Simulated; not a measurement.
## Electronic structure of Ni in real space

Input file:

```
crystal:
  lattice:
    - [0.0, -1.7592606502, -1.7592606502]
    - [0.0, 1.7592606502, -1.7592606502]
    - [3.5185213004, 0.0, 0.0]
  atoms:
    - { symbol: Ni, position: [0.5, 0.5, 0.5106578863], spin: 0.75 }
    - { symbol: Ni, position: [0.0, 0.0, -0.0106578863], spin: 0.75 }
basis:
  ecutwfc: 420
kpoints:
  mp_grid: { grid: [24, 24, 18] }
hamiltonian:
  xc: pbe
scf:
  occupations: { method: gaussian, width: 0.15 }
output:
  forces: true
  stress: true
  eigenvalues: true
  populations: true
  write_density: true
  write_potential: true
  elf: true
  volumetric_format: npy
magnetization:
  spin_polarized: true
```

Command:

```sh
dft run input.yaml --threads 2 --pin off --max-ram 5120MiB --backend cpu --events-out ev --progress --plain --runs-dir out
```

Below, planes, directions and counts refer to the conventional cell (a = 2.49 Å, b = 2.49 Å, c = 3.52 Å, α = 90.00°, β = 90.00°, γ = 90.00°).

Space group P4/nmm; not relaxed (largest force 0.7 eV/Å); spin-polarised.

These are results of DFT PBE, scalar-relativistic, plane waves, PAW, not measurements.

Core electrons are frozen (PAW), and the valence fields are smoothed inside the atomic spheres.

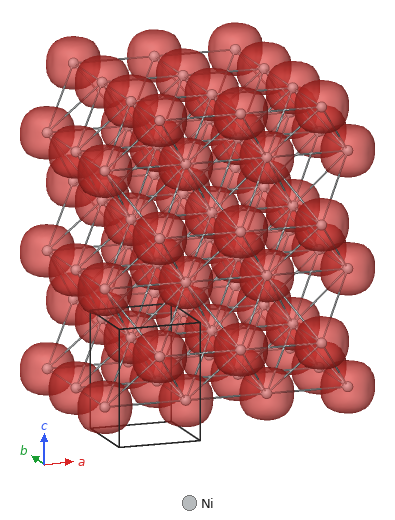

Figure 1. Isosurface of the magnetisation density (up minus down) at +0.04 e/Å³ (red), seen slightly off an axis. Sticks mark near contacts.

Describe the spin distribution.

Answer. The largest spin moments sit on Ni: +0.7 μB (×2) in one cell of 2 atoms: parallel main moments (a ferromagnetic arrangement) in this solution. The cell of the calculation (2 atoms) carries 1.3 μB of net spin moment.

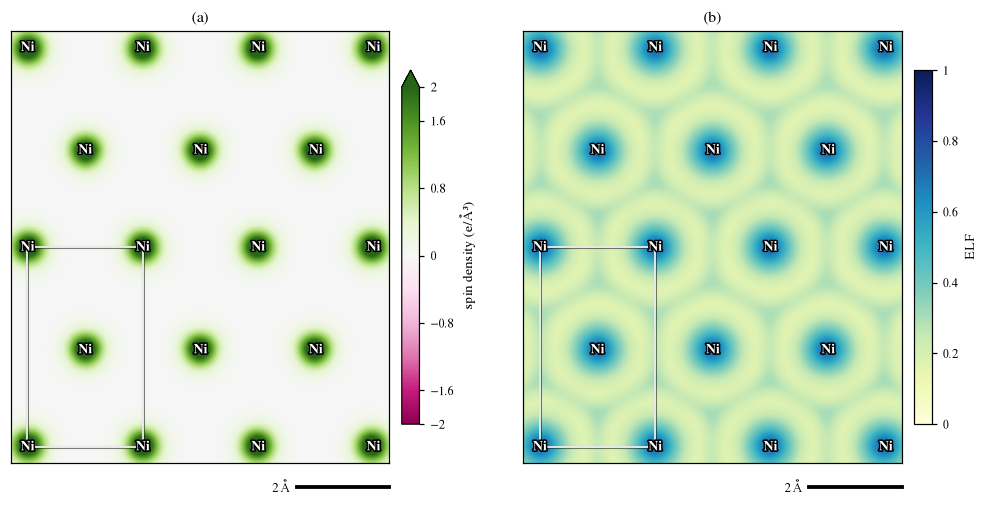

Figure 2. (a) spin density (up minus down); (b) electron localisation function on the (101̄) plane of the conventional cell.

Read the bonding off the picture.

Answer. The section cuts through Ni sites. Ni–Ni (2.44 Å): the ELF is about 0.25 at the midpoint; no localised pair shows between them. Ni–Ni (2.49 Å): the ELF is about 0.25 at the midpoint (no localised pair shows between them). Ni–Ni (2.54 Å): the ELF is about 0.25 at the midpoint (no localised pair shows between them). The features right at Ni lie inside the PAW spheres, where the map follows smoothed inner orbitals and isn't to be read closely.

Does the calculation give a band gap?

Answer. It is metallic or semimetallic at this level of theory: no gap opens.

Run time: the PBE single point behind this (2 atoms in its input) needed 46 s of wall time on 2 threads of Intel Xeon at 2.7 GHz, with a peak memory of 0.95 GiB. The host was shared with other jobs. The program was a development build.
